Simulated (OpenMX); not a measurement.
## SiO₂: 7 runs along one coordinate

System: SiO₂ (12 atoms in the cell).
Method: Kohn-Sham DFT of a periodic cell, LDA, OpenMX 2013 LDA set, no spin polarisation (OpenMX 3.8.5).

The 7 runs differ only in the geometry, by an even scaling of the cell at fixed fractional positions. The structure derives from a Materials Project entry.

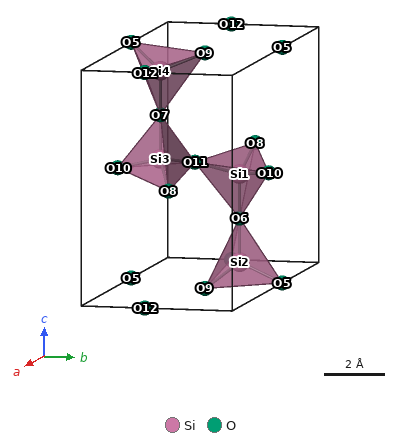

Figure 1. The structure of run 4 (polyhedral view of the cell of the calculation, seen at an oblique angle; polyhedra are completed across the faces of the cell; atoms are numbered from 1 in the order of the input). An atom can appear more than once, as a periodic image.

## Input of run 4
```
System.CurrrentDirectory             ./
System.Name                          SiO2
DATA.PATH                            ./DFT_DATA13
level.of.stdout                      1
level.of.fileout                     0
Species.Number                       2
<Definition.of.Atomic.Species
  Si  Si7.0-s2p2d1           Si_CA13
  O   O6.0-s2p2d1            O_CA13
Definition.of.Atomic.Species>

Atoms.Number                         12
Atoms.SpeciesAndCoordinates.Unit     FRAC
<Atoms.SpeciesAndCoordinates
    1  Si    0.3333333333    0.6666666667    0.4371258000   2.000  2.000
    2  Si    0.3333333333    0.6666666667    0.0628742000   2.000  2.000
    3  Si    0.6666666667    0.3333333333    0.5628742000   2.000  2.000
    4  Si    0.6666666667    0.3333333333    0.9371258000   2.000  2.000
    5  O     0.4212587450    0.0000000000    0.0000000000   3.000  3.000
    6  O     0.3333333333    0.6666666667    0.2500000000   3.000  3.000
    7  O     0.6666666667    0.3333333333    0.7500000000   3.000  3.000
    8  O     0.0000000000    0.5787412550    0.5000000000   3.000  3.000
    9  O     0.5787412550    0.5787412550    0.0000000000   3.000  3.000
   10  O     0.5787412550    0.0000000000    0.5000000000   3.000  3.000
   11  O     0.4212587450    0.4212587450    0.5000000000   3.000  3.000
   12  O     0.0000000000    0.4212587450    0.0000000000   3.000  3.000
Atoms.SpeciesAndCoordinates>

Atoms.UnitVectors.Unit               Ang
<Atoms.UnitVectors
     5.0690738885    0.0000000000    0.0000000000
    -2.5345369442    4.3899467611    0.0000000000
     0.0000000000    0.0000000000    8.5584885400
Atoms.UnitVectors>

scf.XcType                           LDA
scf.SpinPolarization                 off
scf.ElectronicTemperature            580.226
scf.energycutoff                     400.0
scf.maxIter                          100
scf.EigenvalueSolver                 band
scf.Kgrid                            7 7 3
scf.Mixing.Type                      rmm-diisk
scf.Init.Mixing.Weight               0.05
scf.Min.Mixing.Weight                0.001
scf.Max.Mixing.Weight                0.3
scf.Mixing.History                   25
scf.Mixing.StartPulay                8
scf.criterion                        1.0e-8
scf.stress.tensor                    on
MD.Type                              nomd
Band.dispersion                      on
Band.Nkpath                          9
<Band.kpath
    9   0.000000  0.000000  0.000000    0.500000  0.000000  0.000000  G M
    5   0.500000  0.000000  0.000000    0.333333  0.333333  0.000000  M K
   10   0.333333  0.333333  0.000000    0.000000  0.000000  0.000000  K G
    4   0.000000  0.000000  0.000000    0.000000  0.000000  0.500000  G A
    9   0.000000  0.000000  0.500000    0.500000  0.000000  0.500000  A L
    5   0.500000  0.000000  0.500000    0.333333  0.333333  0.500000  L H
   10   0.333333  0.333333  0.500000    0.000000  0.000000  0.500000  H A
    4   0.500000  0.000000  0.500000    0.500000  0.000000  0.000000  L M
    4   0.333333  0.333333  0.000000    0.333333  0.333333  0.500000  K H
Band.kpath>
```

Command:
```bash
openmx SiO2.dat -nt 1 > SiO2.std
```

Run 5 has the same physical settings and fractional positions; its lattice vectors (Å) are:
```
   5.102645    0.000000    0.000000
  -2.551322    4.419020    0.000000
   0.000000    0.000000    8.615169
```

## Results, with one run withheld

| run | volume per atom (Å³) | free energy per atom, from the lowest run given (meV) | gap on the mesh (eV) |
| --- | --- | --- | --- |
| 1 | 14.919 | 44.01 | 6.43 |
| 2 | 15.236 | 21.76 | 6.33 |
| 3 | 15.554 | 7.34 | 6.22 |
| 4 | 15.871 | 0.00 | 6.10 |
| 5 | 16.188 | ? | ? |
| 6 | 16.506 | 3.98 | 5.83 |
| 7 | 16.823 | 14.16 | 5.68 |

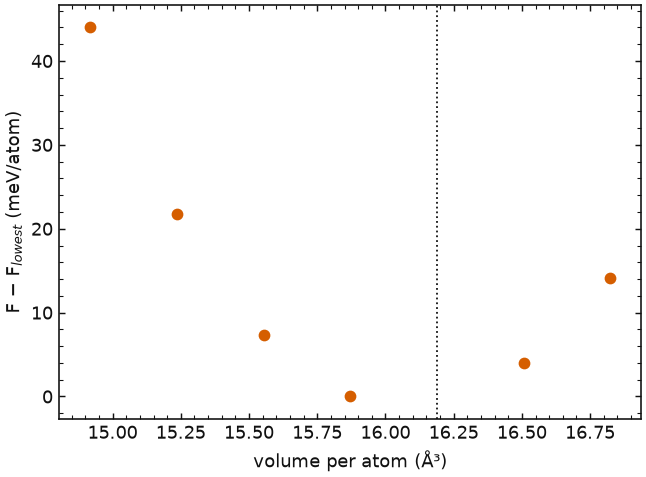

Figure 2. Free energy per atom of the runs given; the dotted line marks run 5.

Estimate the energy of run 5 from the others.

A cubic polynomial in V^(−2/3) (the Birch–Murnaghan form), fitted to the 6 runs given, misses them by at most 0.02 meV per atom. With x = V^(−2/3) − 0.15885 Å⁻², it reads F = 1.1482 + 2621.5 x + 7.0465e+05 x² − 68489 x³ (meV per atom). At run 5 it gives −0.92 meV per atom, and the run itself gives −0.92. The fit has its minimum at 16.076 Å³ per atom, where V d²F/dV² gives 154 GPa. Cell shape and fractional positions are held, so this is the stiffness under even scaling; the relaxed bulk modulus wasn't computed. The gap on the mesh goes, without turning, from 6.43 eV in run 1 to 5.68 eV in run 7; run 5 has 5.97 eV. These are gaps of this functional on this mesh, which can miss the band edges; they aren't the measured gap.

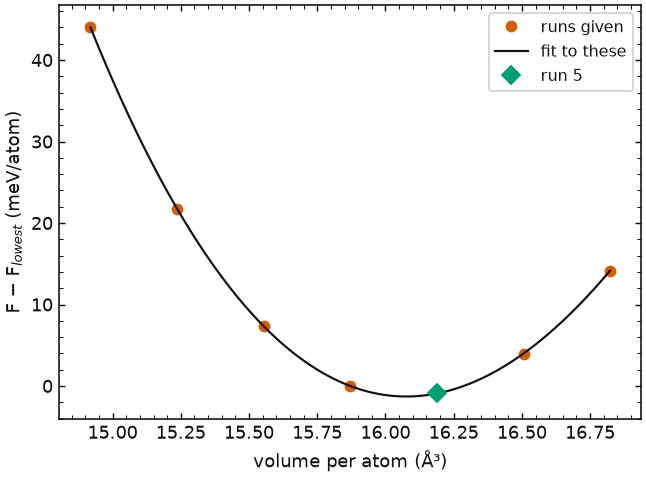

Figure 3. The fit and the withheld run.

## Some lines of the output (run 5)
```
[...]
  Cell_Volume =   1310.936415708909 (Bohr^3)
        Total energy (Hartree) at MD = 1
   kloop=0
   kloop=1
   kloop=73
```

Notes: With a small basis of atomic orbitals these values can differ much from converged plane-wave results.

Wall times with 12 atoms in the input: LDA single point (6 runs), 10 to 12 min each; LDA band structure, 12 min. They ran on one thread of Intel Xeon at 2.5 GHz (Skylake/Cascade Lake). The times give a sense of scale, and aren't a controlled comparison. The hosts were shared with other jobs, which can slow a run.
